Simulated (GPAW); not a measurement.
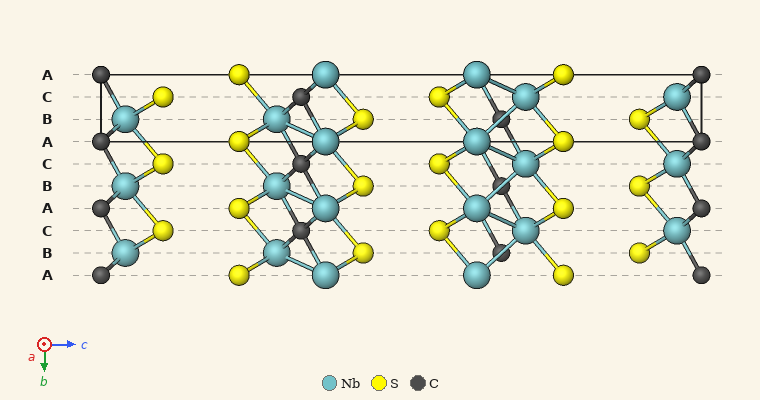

The picture looks along a close-packed row of the hexagonal mesh; c points to the right. The dashed lines mark the three columns A (0, 0), B (1/3, 2/3) and C (2/3, 1/3). The sequence starts with the first layer at or above the cell's origin.

Nb₂CS₂ (space group R-3m, No. 166). Coordinates: an entry of the Crystallography Open Database, as set up for an electronic-structure calculation.

Read off the stacking sequence over one period.

Answer. C(A) – Nb(B) – S(C) – S(A) – Nb(B) – C(C) – Nb(A) – S(B) – S(C) – Nb(A) – C(B) – Nb(C) – S(A) – S(B) – Nb(C) (15 layers in 25.46 Å).

The PBE single point behind this (5 atoms in its input) took 20 min on one thread of Arm Neoverse V2. The host was shared with other jobs, which can slow a run.
